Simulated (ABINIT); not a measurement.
# AlRu (Pm-3m) in ABINIT: settings compared

Aim: see how the results for AlRu move with the level of theory and the settings. Levels: PBE, LDA. Tasks: single point.

Program: ABINIT 10.8.3 (patched build). These are calculated values, not measurements. Logs are shortened: lines on timing, memory, paths and dates and some standing lists are left out, and cuts for length are marked. The log counts tension as positive stress, the text compression.

**1. The crystal as given**

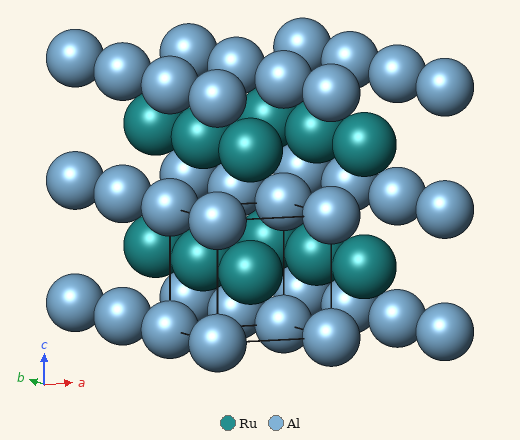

The structure, seen slightly off an axis (ruthenium teal, aluminium light blue).

**2. Single point, PBE**

File run.abi:

```
# Pseudopotentials
pp_dirpath "./"
pseudos "Ru.GGA_PBE-JTH.xml, Al.GGA_PBE-JTH.xml"

# Structure
acell 3*1.0 Angstrom
rprim
     2.9916000000     0.0000000000     0.0000000000
     0.0000000000     2.9916000000     0.0000000000
     0.0000000000     0.0000000000     2.9916000000
ntypat 2
znucl 44 13
natom 2
typat 1 2
xcart
     1.4958000000     1.4958000000     1.4958000000
     0.0000000000     0.0000000000     0.0000000000 Angstrom

# Plane-wave basis
ecut 18.0
pawecutdg 36.0
pawxcdev 0

# k points
kptopt 1
ngkpt 9 9 9
nshiftk 1
shiftk 0.0 0.0 0.0

# Exchange and correlation
ixc 11

# Bands and occupations
nband 14
occopt 3
tsmear 0.05 eV

# SCF cycle
nstep 100
tolvrs 1.0e-9

# Output
iomode 3
prtwf 0
prtden 0
prteig 0
prtebands 0
```

Potentials or basis: JTH PAW PBE v2.0.

Command:

```sh
$ abinit run.abi > log 2>&1
```

run.abo:

```text
.Version 10.8.3 of ABINIT
 Symmetries : space group Pm -3 m (#221); Bravais cP (primitive cubic)
================================================================================
 Values of the parameters that define the memory need of the present run
     intxc =       0    ionmov =       0      iscf =      17    lmnmax =      18
     lnmax =       6     mgfft =      24  mpssoang =       3    mqgrid =    3001
     natom =       2  nloc_mem =       2    nspden =       1   nspinor =       1
    nsppol =       1      nsym =      48    n1xccc =       1    ntypat =       2
    occopt =       3   xclevel =       2
       mpw =         671          nfft =       13824          nkpt =          35
 PAW method is used; the additional fine FFT grid is defined by:
   mgfftf=        32    nfftf =     32768
================================================================================
================================================================================

--------------------------------------------------------------------------------
------------- Echo of variables that govern the present computation ------------
--------------------------------------------------------------------------------
 -outvars: echo values of preprocessed input variables --------
            acell      1.8897261259E+00  1.8897261259E+00  1.8897261259E+00 Bohr
              amu      1.01070000E+02  2.69815390E+01
             ecut      1.80000000E+01 Hartree
              ixc          11
         kptrlatt        9    0    0      0    9    0      0    0    9
          kptrlen      5.08797421E+01
            natom           2
            nband          14
            ngfft          24      24      24
          ngfftdg          32      32      32
             nkpt          35
            nstep         100
             nsym          48
           ntypat           2
           occopt           3
        pawecutdg      3.60000000E+01 Hartree
         pawxcdev           0
           prtden           0
        prtebands           0
           prteig           0
            prtwf           0
            rprim      2.9916000000E+00  0.0000000000E+00  0.0000000000E+00
                       0.0000000000E+00  2.9916000000E+00  0.0000000000E+00
                       0.0000000000E+00  0.0000000000E+00  2.9916000000E+00
          spgroup         221
           tolvrs      1.00000000E-09
           tsmear      1.83746611E-03 Hartree
            typat      1  2
           useylm           1
           xangst      1.4958000000E+00  1.4958000000E+00  1.4958000000E+00
                       0.0000000000E+00  0.0000000000E+00  0.0000000000E+00
            xcart      2.8266523391E+00  2.8266523391E+00  2.8266523391E+00
                       0.0000000000E+00  0.0000000000E+00  0.0000000000E+00
             xred      5.0000000000E-01  5.0000000000E-01  5.0000000000E-01
                       0.0000000000E+00  0.0000000000E+00  0.0000000000E+00
            znucl       44.00000   13.00000

================================================================================

 chkinp: Checking input parameters for consistency.

[... 134 lines left out ...]
 cartesian forces (hartree/bohr) at end:
    1     -0.00000000000000    -0.00000000000000    -0.00000000000000
    2     -0.00000000000000    -0.00000000000000    -0.00000000000000
 frms,max,avg= 0.0000000E+00 0.0000000E+00   0.000E+00  0.000E+00  0.000E+00 h/b

 cartesian forces (eV/Angstrom) at end:
    1     -0.00000000000000    -0.00000000000000    -0.00000000000000
    2     -0.00000000000000    -0.00000000000000    -0.00000000000000
 frms,max,avg= 0.0000000E+00 0.0000000E+00   0.000E+00  0.000E+00  0.000E+00 e/A
 length scales=  1.889726125908  1.889726125908  1.889726125908 bohr
              =  1.000000000000  1.000000000000  1.000000000000 angstroms
 Fermi (or HOMO) energy (hartree) =   0.43913   Average Vxc (hartree)=  -0.43894
 Eigenvalues (hartree) for nkpt=  35  k points:
 kpt#   1, nband= 14, wtk=  0.00137, kpt=  0.0000  0.0000  0.0000 (reduced coord)
  -2.19826   -1.09407   -1.09407   -1.09407    0.08618    0.31032    0.31032    0.44769
   0.44769    0.44769    0.66593    0.66593    0.66593    0.84390
      occupation numbers for kpt#   1
   2.00000    2.00000    2.00000    2.00000    2.00000    2.00000    2.00000    0.01881
   0.01881    0.01881    0.00000    0.00000    0.00000    0.00000
 prteigrs : prtvol=0 or 1, do not print more k-points.

--- !EnergyTerms
iteration_state     : {dtset: 1, }
comment             : Components of total free energy in Hartree
kinetic             :  1.26538555281424E+01
hartree             :  2.23273131383337E+01
xc                  : -5.04011411536317E+00
Ewald energy        : -7.33084215654998E+01
psp_core            :  2.99775997217606E+00
local_psp           : -6.46164773125888E+01
PAW spherical_terms :  7.14155730634332E+00
internal            : -9.78445270484564E+01
'-kT*entropy'       : -5.69210660045862E-04
total_energy        : -9.78450962591164E+01
total_energy_eV     : -2.66250070658201E+03
...

--- !EnergyTermsDC
iteration_state     : {dtset: 1, }
comment             : '"Double-counting" decomposition of free energy'
band_energy         : -7.27763142637297E+00
Ewald energy        : -7.33084215654998E+01
psp_core            :  2.99775997217606E+00
xc_dc               : -2.10866110580645E+01
PAW spherical_terms :  8.30402652683577E-01
internal            : -9.78445014250776E+01
'-kT*entropy'       : -5.69210660045862E-04
total_energy_dc     : -9.78450706357377E+01
total_energy_dc_eV  : -2.66250000933435E+03
...

--- !EnergyTermsWithPAWCore
iteration_state     : {dtset: 1, }
comment             : 'Components of total free energy, including PAW core contributions'
Total energy        : -4.77395989570964E+03
Total energy DC     : -4.77395987008626E+03
Total energy (eV)   : -1.29906066644978E+05
Total energy DC (eV): -1.29906065947730E+05
...

 Cartesian components of stress tensor (hartree/bohr^3)
  sigma(1 1)= -8.86590440E-05  sigma(3 2)=  0.00000000E+00
  sigma(2 2)= -8.86590440E-05  sigma(3 1)=  0.00000000E+00
  sigma(3 3)= -8.86590440E-05  sigma(2 1)=  0.00000000E+00

-Cartesian components of stress tensor (GPa)         [Pressure=  2.6084E+00 GPa]
- sigma(1 1)= -2.60843913E+00  sigma(3 2)=  0.00000000E+00
- sigma(2 2)= -2.60843913E+00  sigma(3 1)=  0.00000000E+00
- sigma(3 3)= -2.60843913E+00  sigma(2 1)=  0.00000000E+00

== END DATASET(S) ==============================================================
================================================================================

 -outvars: echo values of variables after computation  --------
            acell      1.8897261259E+00  1.8897261259E+00  1.8897261259E+00 Bohr
           etotal     -9.7845070636E+01
            fcart     -0.0000000000E+00 -0.0000000000E+00 -0.0000000000E+00
                      -0.0000000000E+00 -0.0000000000E+00 -0.0000000000E+00
            rprim      2.9916000000E+00  0.0000000000E+00  0.0000000000E+00
                       0.0000000000E+00  2.9916000000E+00  0.0000000000E+00
                       0.0000000000E+00  0.0000000000E+00  2.9916000000E+00
           strten     -8.8659044038E-05 -8.8659044038E-05 -8.8659044038E-05
                       0.0000000000E+00  0.0000000000E+00  0.0000000000E+00
           xangst      1.4958000000E+00  1.4958000000E+00  1.4958000000E+00
                       0.0000000000E+00  0.0000000000E+00  0.0000000000E+00
             xred      5.0000000000E-01  5.0000000000E-01  5.0000000000E-01
                       0.0000000000E+00  0.0000000000E+00  0.0000000000E+00
 Calculation completed.
```

It took 10 s on 1 thread of Arm Neoverse V1, shared host; peak memory 0.09 GiB.

Results:

| Property | Result |
| --- | --- |
| Free energy | -2662.5000 eV |
| Pressure | 2.6 GPa |
| Band gap on the k mesh | none (metal or under the smearing width) |
| Valence electrons inside the program's atomic spheres | Ru 13.81; Al 0.82 |

**3. Single point, LDA**

Edit run.abi of step 2 so:

```diff
@@ -21,3 +21,2 @@
 pawecutdg 36.0
-pawxcdev 0
 
@@ -30,3 +29,3 @@
 # Exchange and correlation
-ixc 11
+ixc 7
```

Potentials or basis: JTH PAW PBE v2.0.

Command:

```sh
$ abinit run.abi > log 2>&1
```

It took 9.2 s on 1 thread of Arm Neoverse V1, shared host; peak memory 0.08 GiB.

Results (log left out):

| Quantity | Value |
| --- | --- |
| Free energy | -2668.6788 eV |
| Pressure | -6.7 GPa |
| Band gap on the k mesh | none (metal or under the smearing width) |
| Valence electrons inside the program's atomic spheres | Ru 13.82; Al 0.83 |

Levels at points of the mesh, in eV from the Fermi level:
```csv
k point,band 8,band 9,band 10,band 11,band 12,band 13
"(0.00, 0.00, 0.00)",0.24,0.24,0.24,6.11,6.11,6.11
```

Caveat: the PAW data sets were made with another functional, which shifts forces and pressure a little.
